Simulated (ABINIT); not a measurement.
Geometry relaxation of Al

- system: Al (P6₃/mmc, 2 atoms in the cell)
- method: Kohn-Sham DFT of a periodic cell, PBE with D3(BJ), JTH PAW PBE v2.0, no spin polarisation (ABINIT 10.8.3)

The structure derives from a Materials Project entry. The input holds or restrains some coordinates.

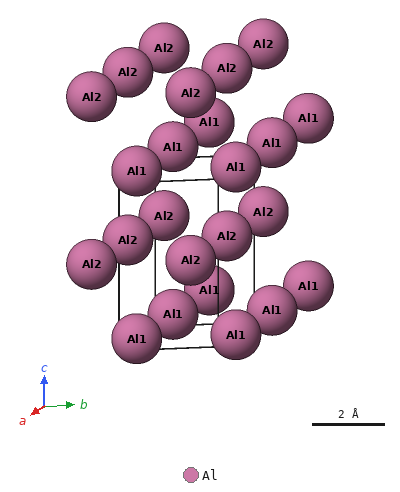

*The structure as given in the input (spheres-only view of the cell of the calculation, repeated 3 × 2 × 2, seen slightly off an axis; atoms are numbered from 1 in the order of the input).*

**The input**
```python
import json, os
import numpy as np
from ase.constraints import FixSymmetry
from ase.optimize import LBFGS
from ase.filters import FrechetCellFilter
from ase.units import GPa
from ase.calculators.mixing import SumCalculator
from dftd3.ase import DFTD3
from ase.calculators.abinit import Abinit, AbinitProfile
from ase import Atoms

atoms = Atoms(['Al', 'Al'],
              cell=[[2.8124553515, 0.0, 0.0], [-1.4062276757, 2.4356577814, 0.0], [0.0, 0.0, 4.86685]],
              scaled_positions=[[0.3333333333, 0.6666666667, 0.25], [0.6666666667, 0.3333333333, 0.75]],
              pbc=True)

profile = AbinitProfile(command='abinit', pp_paths=[os.path.abspath('pseudos')])
params = dict(
    pps='pawxml', xc='PBE',
    chksymtnons=0,
    tolsym=1e-05,
    ecut=408.1708,
    pawecutdg=816.3416,
    pawxcdev=0,
    kptopt=1,
    ngkpt=[11, 11, 6],
    nshiftk=1,
    shiftk=[0.0, 0.0, 0.0],
    ixc=11,
    nband=7,
    occopt=3,
    tsmear=0.05,
    nstep=100,
    tolvrs=1e-09,
    prtwf=0,
    prtden=0,
    ecutsm=0.5,
)

atoms.calc = SumCalculator([Abinit(profile=profile, directory='run', **params), DFTD3(method='pbe', damping='d3bj')])
atoms.set_constraint(FixSymmetry(atoms, symprec=1e-4))
opt = LBFGS(FrechetCellFilter(atoms), trajectory='opt.traj')
converged = opt.run(fmax=0.05, steps=30)
print('converged', converged)
print('cell (A)', np.round(atoms.cell[:], 5).tolist())
energy = atoms.get_potential_energy()
forces = atoms.get_forces()
stress = atoms.get_stress()
print(f'energy {energy:.6f} eV')
print('forces (eV/A)')
print(np.round(forces, 5))
print('stress (GPa, Voigt, tension positive)', np.round(stress / GPa, 4))
json.dump(dict(energy=energy, forces=forces.tolist(), stress=stress.tolist(), cell=atoms.cell.tolist(), frac=atoms.get_scaled_positions(wrap=False).tolist()), open('results.json', 'w'))
```

**File abinit.in**
```
chksymtnons 0
ecut 408.1708 eV
ecutsm 0.5
ixc 11
kptopt 1
natom 2
nband 7
ngkpt
11 11 6
nshiftk 1
nsppol 1
nstep 100
occopt 3
pawecutdg 816.3416 eV
pawxcdev 0
prtden 0
prtwf 0
shiftk
0.0 0.0 0.0
tolsym 1e-05
tolvrs 1e-09
tsmear 0.05 eV
#Definition of the unit cell
acell
1.00000000000000 1.00000000000000 1.00000000000000 Angstrom
rprim
2.81049978247904 -0.00000000000000 -0.00000000000000
-1.40524989123952 2.43396420895749 -0.00000000000000
-0.00000000000000 0.00000000000000 4.64564237207749
chkprim 0 # Allow non-primitive cells
#Definition of the atom types
ntypat 1
znucl 13
#Enumerate different atomic species
typat
 1 1
pseudos "./pseudos/Al.GGA_PBE-JTH.xml"
#Definition of the atoms
xcart
-0.00000000026555 3.06635050349931 2.19474794045247
2.65553743253927 1.53317525182631 6.58424382135740
chkexit 1 # abinit.exit file in the running directory terminates after the current SCF
```

Hardware: 1 thread of Arm Neoverse V1, 24 GiB of memory available, shared host.

Launch command:
```bash
python run.py
```

**What the program printed**
```
Step          Energy          fmax
LBFGS:    0     -115.171187        0.645898
LBFGS:    1     -115.177612        0.575826
LBFGS:    2     -115.202830        0.220132
LBFGS:    3     -115.204597        0.208572
LBFGS:    4     -115.207648        0.071852
LBFGS:    5     -115.208267        0.016521
converged True
cell (A) [[2.8105, -0.0, -0.0], [-1.40525, 2.43396, -0.0], [-0.0, 0.0, 4.64564]]
energy -115.208267 eV
forces (eV/A)
[[ 0. -0.  0.]
 [-0.  0. -0.]]
stress (GPa, Voigt, tension positive) [-0.1091 -0.1091 -0.1666  0.      0.     -0.    ]
```

**Trajectory as extended XYZ (Å, eV, eV/Å), 6 frames, from step=0 to step=5**
```
2
Lattice="2.8125 0.0000 0.0000 -1.4062 2.4357 0.0000 0.0000 0.0000 4.8669" Properties=species:S:1:pos:R:3:forces:R:3 step=0 energy=-115.17119
Al    0.0000    1.6238    1.2167    0.0000   0.0000   0.0000
Al    1.4062    0.8119    3.6501    0.0000   0.0000   0.0000
2
Lattice="2.8089 0.0000 0.0000 -1.4044 2.4326 0.0000 0.0000 0.0000 4.8444" Properties=species:S:1:pos:R:3:forces:R:3 step=1 energy=-115.17761
Al    0.0000    1.6217    1.2111    0.0000   0.0000   0.0000
Al    1.4044    0.8109    3.6333    0.0000   0.0000   0.0000
2
Lattice="2.7860 0.0000 0.0000 -1.3930 2.4128 0.0000 0.0000 0.0000 4.6836" Properties=species:S:1:pos:R:3:forces:R:3 step=2 energy=-115.20283
Al    0.0000    1.6085    1.1709    0.0000   0.0000   0.0000
Al    1.3930    0.8043    3.5127    0.0000   0.0000   0.0000
2
Lattice="2.7884 0.0000 0.0000 -1.3942 2.4148 0.0000 0.0000 0.0000 4.6631" Properties=species:S:1:pos:R:3:forces:R:3 step=3 energy=-115.20460
Al    0.0000    1.6099    1.1658    0.0000   0.0000   0.0000
Al    1.3942    0.8049    3.4973    0.0000   0.0000   0.0000
2
Lattice="2.8038 0.0000 0.0000 -1.4019 2.4282 0.0000 0.0000 0.0000 4.6367" Properties=species:S:1:pos:R:3:forces:R:3 step=4 energy=-115.20765
Al    0.0000    1.6188    1.1592    0.0000   0.0000   0.0000
Al    1.4019    0.8094    3.4775    0.0000   0.0000   0.0000
2
Lattice="2.8105 0.0000 0.0000 -1.4053 2.4340 0.0000 0.0000 0.0000 4.6456" Properties=species:S:1:pos:R:3:forces:R:3 step=5 energy=-115.20827
Al    0.0000    1.6226    1.1614    0.0000   0.0000   0.0000
Al    1.4053    0.8113    3.4842    0.0000   0.0000   0.0000
```

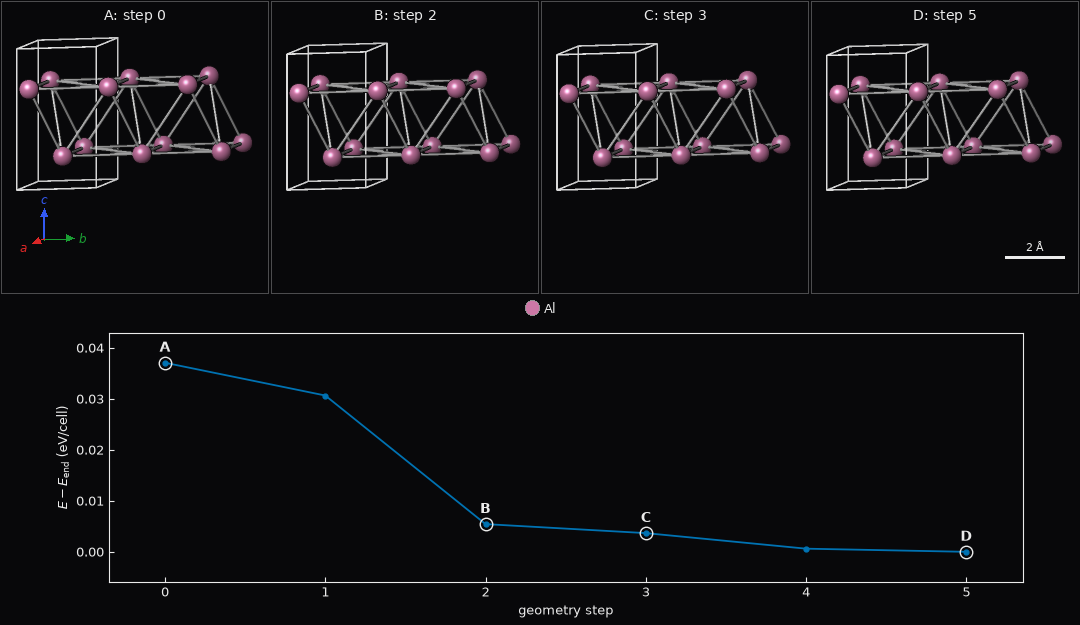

*Frames of the restrained relaxation (ball-and-stick view of the cell of the calculation, repeated 2 × 3 × 1, seen slightly off an axis) above the curves, on which the letters mark them (steps are counted from 0).*

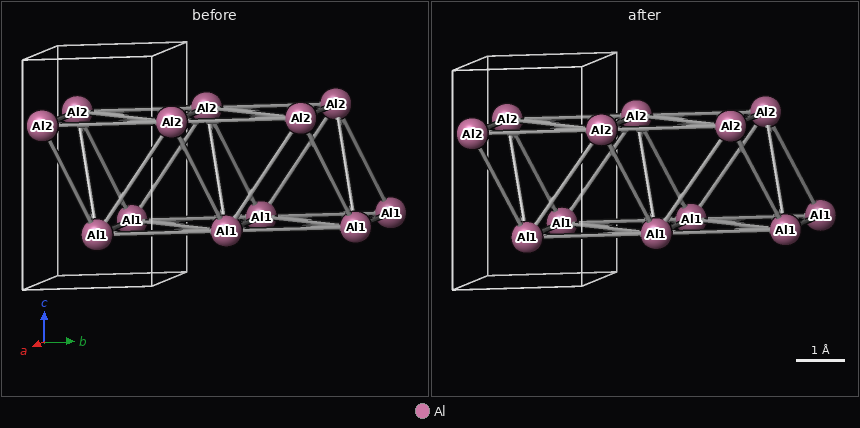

*Before (left) and after (right) the restrained relaxation, at one scale (ball-and-stick view of the cell of the calculation, repeated 2 × 3 × 1, seen slightly off an axis).*

The atoms keep their places relative to the cell (all moves are under 0.005 Å). The volume changes by −4.7 %, with a 2.812 → 2.811 Å (−0.1 %), b 2.812 → 2.810 Å (−0.1 %), c 4.867 → 4.646 Å (−4.5 %). Distances before and after: Al1–Al2 2.925 → 2.833 Å. The space group stays P6_3/mmc (No. 194). After 5 geometry steps the energy has fallen by 37.1 meV per cell of the calculation. All forces vanish by symmetry, so only the cell relaxes. (Atoms are counted from 1 in the order of the input.)

**Results in brief**

- outcome: converged under the restraints of the input
- space group (tolerance 0.01 Å): P6₃/mmc (194)
- electrons treated: 6
- free energy: −115.2068 eV
- dispersion energy: −0.6989 eV
- Fermi energy: 9.280 eV
- gap on the k-point mesh: none (metallic)
- pressure: 0.13 GPa
- final volume: 31.78 Å³
- largest force (length of the vector) at the end, held atoms and coordinates included: under 0.001 eV/Å
- final cell: a = 2.811 Å, b = 2.810 Å, c = 4.646 Å, α = 90.00°, β = 90.00°, γ = 120.00°
- wall time: 34 s
- peak memory: 0.1 GiB
